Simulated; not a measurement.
```
Zr Mo
1.0
     7.53022    0.00000    0.00000
     0.00000    7.53022    0.00000
     0.00000    0.00000    7.53022
Zr Mo
8 16
Direct
  0.50000 0.00000 0.00000
  0.00000 0.50000 0.00000
  0.00000 0.00000 0.50000
  0.50000 0.50000 0.50000
  0.75000 0.25000 0.25000
  0.25000 0.75000 0.25000
  0.25000 0.25000 0.75000
  0.75000 0.75000 0.75000
  0.12500 0.12500 0.12500
  0.62500 0.62500 0.12500
  0.62500 0.12500 0.62500
  0.12500 0.62500 0.62500
  0.12500 0.37500 0.37500
  0.62500 0.87500 0.37500
  0.62500 0.37500 0.87500
  0.12500 0.87500 0.87500
  0.37500 0.37500 0.12500
  0.87500 0.87500 0.12500
  0.87500 0.37500 0.62500
  0.37500 0.87500 0.62500
  0.37500 0.12500 0.37500
  0.87500 0.62500 0.37500
  0.87500 0.12500 0.87500
  0.37500 0.62500 0.87500
```

Space group Fd-3m; computed without spin polarisation.

Level of theory: DFT PBEsol, scalar-relativistic, plane waves, PAW.

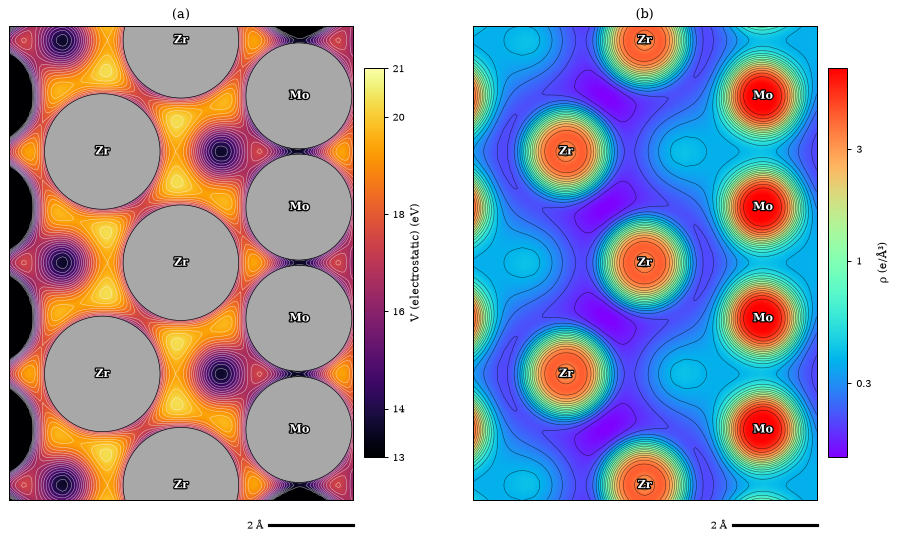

ZrMo₂. (a) electrostatic potential (local pseudopotential plus Hartree) felt by an electron; (b) valence pseudo-density on the (110) plane of the conventional cell. Grey discs cover the atomic cores in the potential map.

Question: What do the fields say about this system?

Answer: The section cuts through Zr and Mo sites. Mo–Mo (2.66 Å): the density is about 0.41 e/Å³ at the midpoint. Zr–Mo (3.12 Å): ρ is about 0.21 e/Å³ halfway. Zr–Zr (3.26 Å): the density is about 0.15 e/Å³ at the midpoint. Between the atoms the lowest density in this plane is 0.15 e/Å³. Outside the cores the potential energy rises away from the atoms and is highest about 1.8 Å from the nearest atoms; its zero is arbitrary.

Time and hardware: the PBEsol cell relaxation behind this (6 atoms in its input) took 27 s (wall time) on 2 threads (processor not recorded). Launch command: `dft run input.yaml --threads 2 --pin off --max-ram 5120MiB --backend cpu --events-out ev --progress --plain --runs-dir out`. The program was a development build.
